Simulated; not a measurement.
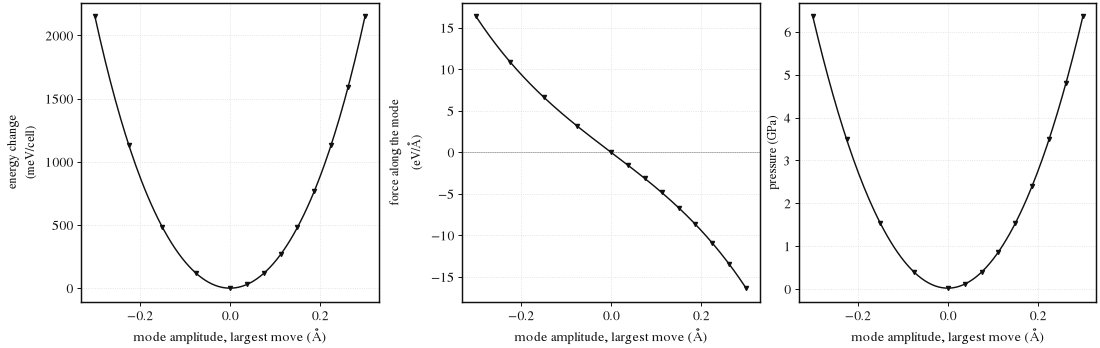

The figure shows the energy change, force along the mode and pressure against mode amplitude for Ti₃Al₅, space group P4/mmm (No. 123).

Structure:
```
CELL_PARAMETERS angstrom
3.89829 0.00000 0.00000
0.00000 3.89829 0.00000
0.00000 0.00000 8.32493
ATOMIC_POSITIONS crystal
Ti 0.00000 0.00000 0.50000
Ti 0.50000 0.50000 0.00000
Ti 0.50000 0.50000 0.50000
Al 0.00000 0.50000 0.25133
Al 0.00000 0.50000 0.74867
Al 0.50000 0.00000 0.25133
Al 0.50000 0.00000 0.74867
Al 0.00000 0.00000 0.00000
```

Displacement pattern for amplitude 1 (x, y, z for each atom, in the order of the cell):
| atom | x | y | z |
| --- | --- | --- | --- |
| Ti1 | −0.22 | −0.22 | 0.00 |
| Ti2 | −0.37 | −0.37 | 0.00 |
| Ti3 | 0.32 | 0.32 | 0.00 |
| Al4 | −0.56 | 0.44 | 0.00 |
| Al5 | −0.56 | 0.44 | 0.00 |
| Al6 | 0.44 | −0.56 | 0.00 |
| Al7 | 0.44 | −0.56 | 0.00 |
| Al8 | 0.71 | 0.71 | 0.00 |

Calculation: a normal mode of the cell frozen into a crystal at growing amplitude, by plane-wave density functional theory with PAW datasets, free energies less that of the undisturbed cell, pressure positive in compression; scalar-relativistic. Level: r2SCAN, no spin polarisation.

- wave cutoff: 500 eV
- k mesh: 10×10×6
- occupations: Gaussian
- smearing width: 0.15 eV
- k shift: (0, 0, 0) (mesh steps)
- start: relaxed

The points at mode amplitude −0.225, −0.075, 0.15 and 0.3 follow from computed ones by symmetry.

### Is the starting structure at a minimum along this coordinate?

Yes: the energy rises on both sides of the starting structure, which is therefore a minimum along this path.

### What does the force along the mode do across the range?

It falls from 16.4 eV/Å at mode amplitude −0.3000 Å to −16.4 eV/Å at 0.3000 Å, and changes sign near 0.000 Å.

The computed values:

| mode amplitude, largest move (Å) | energy change (meV/cell) | force along the mode (eV/Å) | pressure (GPa) |
| --- | --- | --- | --- |
| −0.3000 | 2150.5 | 16.4 | 6.362 |
| −0.2250 | 1135.7 | 10.9 | 3.496 |
| −0.1500 | 481.7 | 6.7 | 1.536 |
| −0.0750 | 117.0 | 3.1 | 0.394 |
| 0.0000 | 0.0 | 0.0 | 0.019 |
| 0.0375 | 29.0 | −1.6 | 0.113 |
| 0.0750 | 117.0 | −3.1 | 0.394 |
| 0.1125 | 266.4 | −4.8 | 0.867 |
| 0.1500 | 481.7 | −6.7 | 1.536 |
| 0.1875 | 768.8 | −8.7 | 2.409 |
| 0.2250 | 1135.7 | −10.9 | 3.496 |
| 0.2625 | 1592.3 | −13.5 | 4.809 |
| 0.3000 | 2150.5 | −16.4 | 6.362 |

Timing: 9 of the runs behind this (r2SCAN single point; inputs of 8 atoms) needed 23 to 30 s of wall time each (median 23 s), on 2 threads of AMD EPYC 7R43 (Zen 3) or Intel Xeon 6975P-C (Granite Rapids). Launch command: `dft run input.yaml --threads 2 --pin off --max-ram 5120MiB --backend cpu --events-out ev --progress --plain --runs-dir out`. The hosts were shared, so the times are rough. The program was a development build.
